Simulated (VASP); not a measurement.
## Run report: Ti, density-of-states run

The run: density-of-states run of Ti (P6₃/mmc, 2 atoms in the cell). Method and program: Kohn-Sham DFT of a periodic cell, PBEsol with D3(BJ), VASP PAW PBE potentials, recommended, no spin polarisation (VASP 6.6.1).

The structure derives from an entry of the Crystallography Open Database.

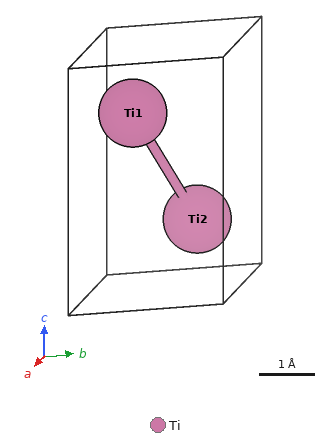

*The structure as given in the input (ball-and-stick view of the cell of the calculation, seen slightly off an axis; atoms are numbered from 1 in the order of the input).*

Near neighbours in the crystal (not all of them lie inside the picture): Ti has 12 Ti at 2.89 to 2.95 Å.

INCAR
```
ENCUT = 520.000000
SIGMA = 0.100000
EDIFF = 1.00e-06
ALGO = Normal
GGA = PS
PREC = Accurate
ISIF = 2
ISMEAR = 1
LMAXMIX = 4
LORBIT = 11
NELM = 100
IVDW = 12
LASPH = .TRUE.
LCHARG = .FALSE.
LWAVE = .FALSE.
LREAL = .FALSE.
```

KPOINTS
```
KPOINTS created by Atomic Simulation Environment
0
Gamma
10 10 6
0 0 0
```

POSCAR
```
Ti
 1.0000000000000000
     2.9500000000000002    0.0000000000000000    0.0000000000000000
    -1.4749999999999994    2.5547749411640943    0.0000000000000000
     0.0000000000000000    0.0000000000000000    4.6799999999999997
 Ti 
   2
Cartesian
  1.4750000001475003  0.8515916469695389  3.5099999999999998
 -0.0000000001474996  1.7031832941945555  1.1699999999999999
```

Run on 1 thread of AMD EPYC (Zen 5), 450 GiB of memory available, shared host.

Launched with:
```bash
python run.py
```

OSZICAR
```
N       E                     dE             d eps       ncg     rms          rms(c)
DAV:   1     0.248969234015E+03    0.24897E+03   -0.13592E+04  1792   0.187E+03
DAV:   2     0.917691384369E+01   -0.23979E+03   -0.23854E+03  1896   0.493E+02
DAV:   3    -0.178775521139E+02   -0.27054E+02   -0.26777E+02  3488   0.136E+02
DAV:   4    -0.190009520774E+02   -0.11234E+01   -0.11232E+01  1864   0.292E+01
DAV:   5    -0.190639311948E+02   -0.62979E-01   -0.62979E-01  2992   0.475E+00    0.123E+01
DAV:   6    -0.166507213127E+02    0.24132E+01   -0.90520E+00  2112   0.348E+01    0.291E+00
DAV:   7    -0.166247095503E+02    0.26012E-01   -0.89881E-01  2696   0.785E+00    0.204E+00
DAV:   8    -0.166485375698E+02   -0.23828E-01   -0.23113E-01  2120   0.652E+00    0.716E-01
DAV:   9    -0.166386561272E+02    0.98814E-02   -0.60574E-02  2104   0.275E+00    0.685E-02
DAV:  10    -0.166388672630E+02   -0.21114E-03   -0.23457E-03  2904   0.378E-01    0.947E-02
DAV:  11    -0.166389780534E+02   -0.11079E-03   -0.25652E-04  1984   0.140E-01    0.228E-02
DAV:  12    -0.166389716399E+02    0.64135E-05   -0.58346E-05  2784   0.571E-02    0.831E-03
DAV:  13    -0.166389716239E+02    0.15978E-07   -0.12629E-06  1408   0.131E-02
   1 F= -.17820122E+02 E0= -.17819532E+02  d E =-.177162E-02
```

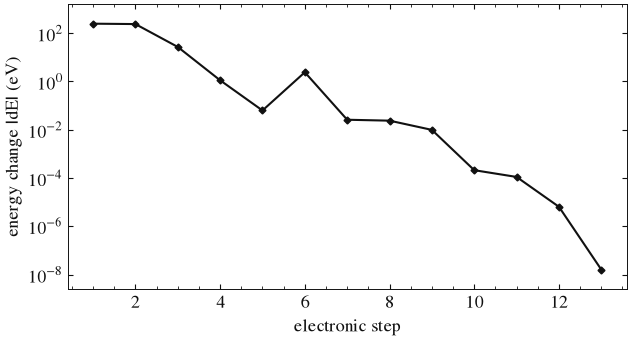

*Convergence of the self-consistent field: energy change |dE| against the electronic step.*

It takes 13 electronic steps. The density is held fixed in the first few steps, and dE rises again when its update begins.

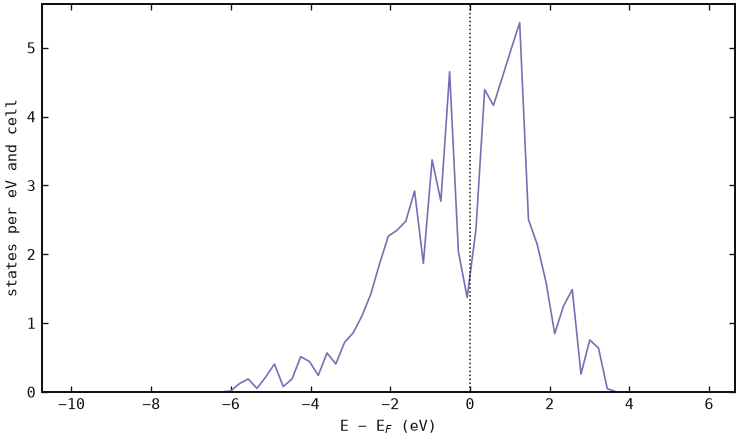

*Density of states from the levels on the mesh of the run, whose fine structure reflects that mesh, with energies from the Fermi level of the run.*

At the top of the window the curve may fall because the computed bands end.

Summary

```csv
quantity,value
outcome,converged
space group (tolerance 0.01 Å),P6₃/mmc (194)
electrons treated,24
free energy,−17.8201 eV
dispersion energy,−1.1811 eV
Fermi energy of the self-consistent step,8.033 eV
gap on the k-point mesh,none (metallic)
pressure,−11.33 GPa
largest force (length of the vector),under 0.001 eV/Å
wall time,19 s
peak memory,0.14 GiB
```

Remarks

The cell is under a tension of 11.3 GPa at this level, so it is not at its volume of zero pressure.
